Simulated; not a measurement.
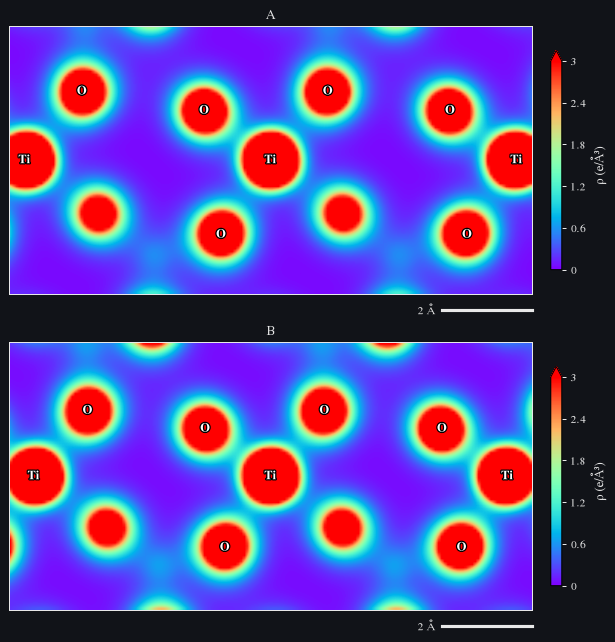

TiO2. The valence charge density (pseudo) of two cells that differ in size and shape, on the (111) plane of each (indices in the axes of the calculation cell), at one length scale and on one colour scale: A has 10.3 Å³ an atom and B 9.3.

Level of theory: DFT LDA, scalar-relativistic, plane waves, PAW.

In a PAW calculation such maps are meaningful between the atoms, not at the nuclei.

What does the compression do to the bonding and the properties?

Answer. From the larger cell to the smaller, the shortest Ti–O contact goes from 1.85 to 1.80 Å, and the density at its midpoint from 0.96 to 1.1 e/Å³; the pressure goes from −3.8 to 26 GPa; the Kohn–Sham gap goes from 2.1 eV to 2.3 eV.

PAW datasets: the set soft_1.

Cost: of two timed runs behind this (LDA single point; inputs of 6 atoms), the shorter needed 2.5 s of wall time and the longer 2.7 s, on 4 threads of Intel Xeon 6975P-C (Granite Rapids). The hosts were shared with other jobs. The program was a development build.
